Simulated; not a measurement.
**A series of single points on Al$_{3}$GaN$_{4}$**

System: Al$_{3}$GaN$_{4}$ (P-43m, 8 atoms in the cell).
Method: DFT PBEsol, scalar-relativistic, plane waves, PAW, no spin polarisation.

The 7 runs differ only in the geometry, by a strain of the cell at fixed fractional positions. Against run 4, the strain is εxy = η, εxz = η and εyz = η. The structure derives from a Materials Project entry.

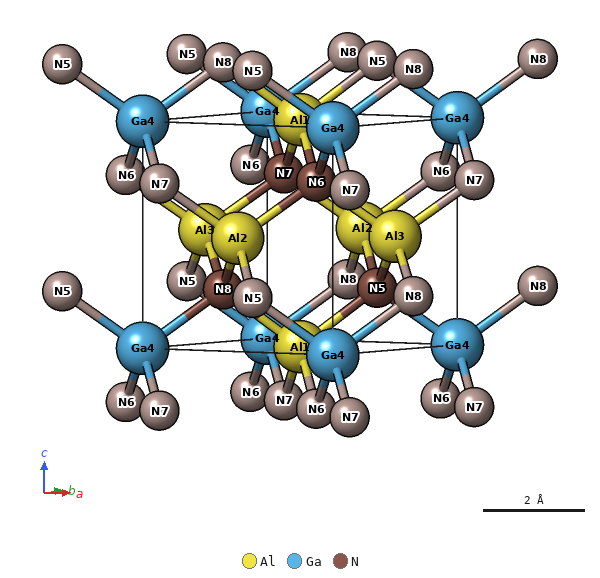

Figure 1. The structure of run 4 (ball-and-stick view of the cell of the calculation, seen at an oblique angle; neighbours outside the cell are drawn fainter; atoms are numbered from 1 in the order of the input).

**Input of run 4**
```yaml
crystal:
  lattice:
    - [4.5393319947, 0.0, 0.0]
    - [0.0, 4.5393319947, 0.0]
    - [0.0, 0.0, 4.5393319947]
  atoms:
    - { symbol: Al, position: [0.5, 0.5, 0.0] }
    - { symbol: Al, position: [0.5, 0.0, 0.5] }
    - { symbol: Al, position: [0.0, 0.5, 0.5] }
    - { symbol: Ga, position: [0.0, 0.0, 0.0] }
    - { symbol: "N", position: [0.7447140287, 0.7447140287, 0.2552859713] }
    - { symbol: "N", position: [0.7447140287, 0.2552859713, 0.7447140287] }
    - { symbol: "N", position: [0.2552859713, 0.7447140287, 0.7447140287] }
    - { symbol: "N", position: [0.2552859713, 0.2552859713, 0.2552859713] }
basis:
  ecutwfc: 520.0
kpoints:
  mp_grid: { grid: [6, 6, 6] }
hamiltonian:
  xc: pbesol
scf:
  occupations: { method: gaussian, width: 0.05 }
output:
  forces: true
  stress: true
  eigenvalues: true
```

Command:
```bash
dft run input.yaml --threads 2 --pin off --max-ram 4096MiB --backend cpu --events-out ev --progress --plain --runs-dir out
```

Run 6 differs from it as follows:
```diff
-    - [4.5393319947, 0.0, 0.0]
-    - [0.0, 4.5393319947, 0.0]
-    - [0.0, 0.0, 4.5393319947]
+    - [4.5393319947, 0.1615208909, 0.1615208909]
+    - [0.1615208909, 4.5393319947, 0.1615208909]
+    - [0.1615208909, 0.1615208909, 4.5393319947]
```

**Results, with one run withheld**

| run | strain parameter η (%) | free energy per atom, from the lowest run given (meV) | pressure (GPa) | gap on the mesh (eV) |
| --- | --- | --- | --- | --- |
| 1 | −5.3398 | 233.40 | −6.56 | 2.12 |
| 2 | −3.5583 | 96.81 | −11.26 | 2.33 |
| 3 | −1.7816 | 22.86 | −13.84 | 2.55 |
| 4 | 0.0000 | 0.00 | −14.65 | 2.72 |
| 5 | 1.7816 | 20.77 | −13.91 | 2.58 |
| 6 | 3.5583 | ? | ? | ? |
| 7 | 5.3398 | 174.42 | −8.45 | 1.82 |

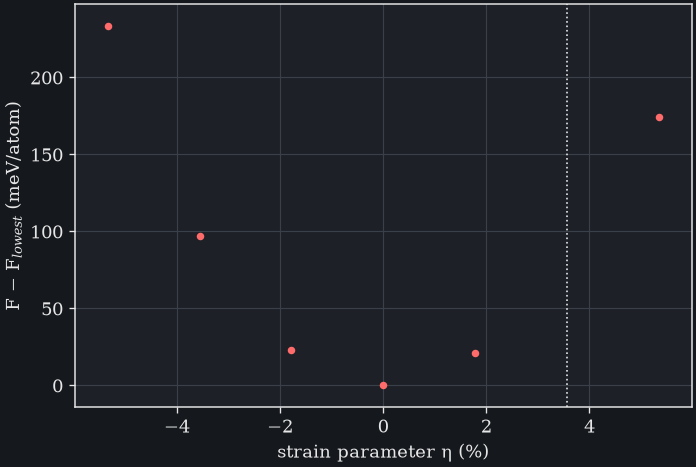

Figure 2. Free energy per atom of the runs given; the dotted line marks run 6.

What should run 6 give?

A cubic polynomial in the coordinate, fitted to the 6 runs given, misses them by at most 1.02 meV per atom. With x = η + 0.5930, it reads F = 1.5001 − 8.2944 x + 7.5412 x² − 0.20794 x³ (meV per atom). At run 6 it gives 82.15 meV per atom, and the run itself gives 79.86. The fit has its minimum at η = −0.0299 %. The gap on the mesh lies between 1.82 eV (run 7) and 2.72 eV (run 4); run 6 has 2.28 eV. These are gaps of this functional on this mesh, which can miss the band edges; they aren't the measured gap.

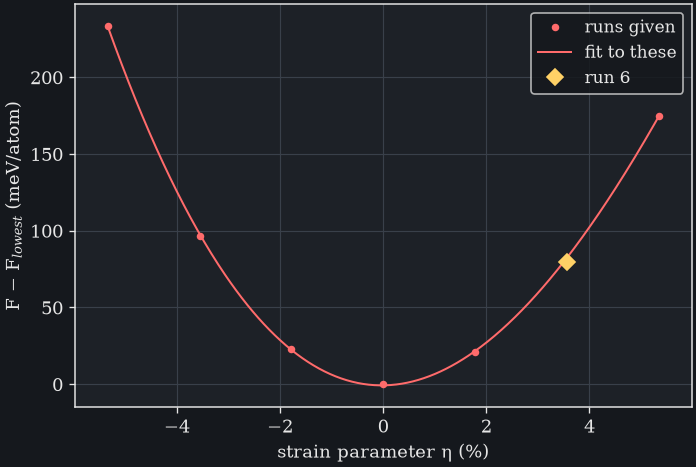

Figure 3. The fit and the withheld run.

**Output, shortened to warnings, some set-up lines, iterations and results (run 6)**
```
Basis set: ecut = 520 eV, 2561 PW (Γ), exchange–correlation on 72×72×72 points (8 copies of the dense FFT grid, shifted against one another)
Symmetry: 6 space group operations
k-points: 32 of 216 (time reversal used)
Initial density: superposition of atomic densities (neutral atoms: chi_scale 0, normalization atom), corrected by the library's trained network
[...]
SCF iter   1: F=—  HF=-6839.593871 eV  |F-HF|=—  |Δ(HF+E_count)|=         —  Δρ=1.03e-2  dr2=1.05e-1  ethr=1.77e-3  ⟨swp⟩=6.8  Hψ=4558  notcnv=0  defer=1
SCF iter   2: F=—  HF=-6839.565029 eV  |F-HF|=—  |Δ(HF+E_count)|=   2.88e-2  Δρ=1.69e-3  dr2=1.97e-3  ethr=2.51e-4  ⟨swp⟩=2.4  Hψ=1699  notcnv=0  defer=107
SCF iter   3: F=—  HF=-6839.564759 eV  |F-HF|=—  |Δ(HF+E_count)|=   2.70e-4  Δρ=8.96e-4  dr2=6.57e-4  ethr=4.68e-6  ⟨swp⟩=1.2  Hψ=837  notcnv=0  defer=76
SCF iter   4: F=—  HF=-6839.564668 eV  |F-HF|=—  |Δ(HF+E_count)|=   9.12e-5  Δρ=1.36e-4  dr2=1.81e-5  ethr=1.56e-6  ⟨swp⟩=2.6  Hψ=1533  notcnv=0  defer=76
SCF iter   5: F=—  HF=-6839.564626 eV  |F-HF|=—  |Δ(HF+E_count)|=   4.18e-5  Δρ=8.32e-5  dr2=3.75e-6  ethr=4.32e-8  ⟨swp⟩=2.0  Hψ=1486  notcnv=0  defer=76
SCF iter   6: F=—  HF=-6839.564626 eV  |F-HF|=—  |Δ(HF+E_count)|=   2.07e-7  Δρ=2.51e-5  dr2=4.32e-7  ethr=8.93e-9  ⟨swp⟩=2.0  Hψ=1092  notcnv=0  defer=76
SCF iter   7: F=-6839.564626 eV  HF=-6839.564626 eV  |F-HF|=2.25e-8  |Δ(HF+E_count)|=   9.32e-8  Δρ=6.12e-6  dr2=3.08e-8  ethr=2.38e-10  ⟨swp⟩=8.5  Hψ=3727  notcnv=0
SCF 1 converged in 7 iterations: F = -6839.564626 eV  dr2 = 3.08e-8
SCF converged after 7 iterations
Free energy (F): -6839.564626 eV
Harris-Foulkes:  -6839.564626 eV  (|F-HF|=2.25e-8)
Internal energy: -6839.564626 eV  (E = F + TS)
E sigma→0 (E₀):  -6839.564626 eV
Fermi energy:    7.877854 eV
--- Per-component energies (eV) ---
  E_band       = -13.433836
  E_kinetic    = 708.686492
  E_local      = -3156.711254  (includes V_loc(G=0)·N_el)
  E_nonlocal   = 641.311251
  E_hartree    = 1374.843212
  E_xc         = -425.060227
  E_vxc        = -450.198001  (∫ρ·V_xc dr)
  E_paw        = -3807.996155  (= ΣΔE_a)
  E_vpaw       = -506.206632  (= ΣTr[D̂ρ^β])
  E_aug_tail   = 0.000022  (compensation charges beyond the density's cutoff)
  E_ewald      = -2175.670757
  E_core_change = 1.032790  (= ΣΔE_core)
  E_smearing   = -0.000000  (= −TS)
  E_closure    = 0.000000  (closes the sum)
  Σ components = -6839.564626   (vs F -6839.564626, Δ=0.00e0)
--- Forces (eV/Å), atoms counted from 1 ---
  atom   1  Al     0.09502447     0.09502447     0.13704259
  atom   2  Al     0.09502447     0.13704259     0.09502447
  atom   3  Al     0.13704259     0.09502447     0.09502447
  atom   4  Ga     0.11663997     0.11663997     0.11663997
  atom   5  N     -0.11922590    -0.11922590    -0.16172693
  atom   6  N     -0.11922590    -0.16172693    -0.11922590
  atom   7  N     -0.16172693    -0.11922590    -0.11922590
  atom   8  N     -0.04358053    -0.04358053    -0.04358053
  max |Σ_I F_I| component: 2.78e-5 eV/Å
--- Stress (GPa, compression-positive) ---
      -11.812194     -10.691462     -10.691462
      -10.691462     -11.812194     -10.691462
      -10.691462     -10.691462     -11.812194
  P = ⅓ Tr σ = -11.8122 GPa (-118.122 kbar)
```

Run times: 7 timed runs behind this (PBEsol single point; inputs of 8 atoms) needed 6.4 to 10 s of wall time each (median 10 s), on 2 threads of Arm Neoverse N1. The hosts were shared, so the times are rough. The program was a development build.
